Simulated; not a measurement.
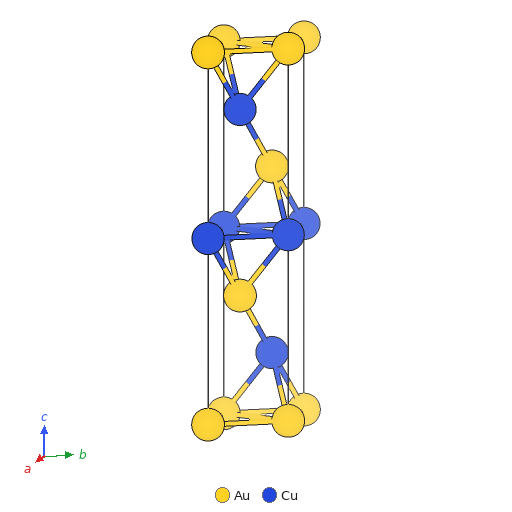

System: CuAu, space group R-3m (No. 166). The picture shows the conventional cell.

Starting cell:
```yaml
crystal:
  lattice:
    - [1.44306, 0.83315, 4.25617]
    - [-1.44306, 0.83315, 4.25617]
    - [0.00000, -1.66630, 4.25617]
  atoms:
    - { symbol: Au, position: [0.00000, 0.00000, 0.00000] }
    - { symbol: Cu, position: [0.50000, 0.50000, 0.50000] }
```

Calculation: plane-wave DFT, no spin polarisation; energies at scaled volumes of the given cell, shape and fractions fixed, counted from the fit's minimum, third-order Birch-Murnaghan fit. Level: PBE.

- k mesh: 11×11×11
- occupations: Fermi–Dirac
- smearing width: 0.05 eV
- potentials: built-in PAW
- wave cutoff: 420 eV
- density cutoff: 1680 eV

Predict the energy and pressure against volume. The volume takes the values 14.43, 14.74, 15.04, 15.35, 15.66, 15.97, 16.27 Å³/atom.

A third-order Birch–Murnaghan fit gives V0 = 15.31 Å³/atom, B0 = 136 GPa and B′ = 5.5. The energy is 24.60 meV/atom at volume 14.43 Å³/atom and 22.41 meV/atom at 16.27 Å³/atom; the lowest computed point is at volume 15.35 Å³/atom (0.04 meV/atom). The pressure falls from 9.52 GPa at volume 14.43 Å³/atom to −7.00 GPa at 16.27 Å³/atom, and changes sign near 15.31 Å³/atom.

| volume (Å³/atom) | energy (meV/atom) | pressure (GPa) |
| --- | --- | --- |
| 14.43 | 24.60 | 9.52 |
| 14.74 | 9.99 | 5.80 |
| 15.04 | 2.08 | 2.53 |
| 15.35 | 0.04 | −0.34 |
| 15.66 | 3.16 | −2.86 |
| 15.97 | 10.81 | −5.07 |
| 16.27 | 22.41 | −7.00 |

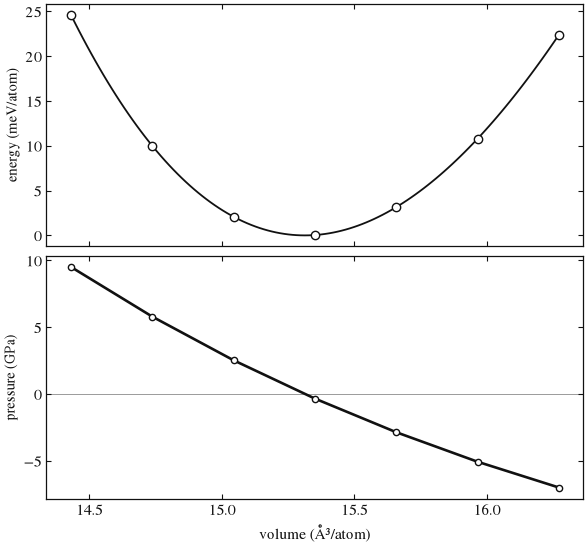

Keep in mind: spin-orbit coupling left out, heavy elements; the atomic fractions, and in a volume scan the shape, are frozen while scaling, which makes layered, chain and framework solids too stiff.

Timing: the PBE equation of state behind this (2 atoms in its input) took 27 s of wall time on 2 threads of Intel Xeon at 2.7 GHz. The host was shared, so the time is rough. The program was a development build.
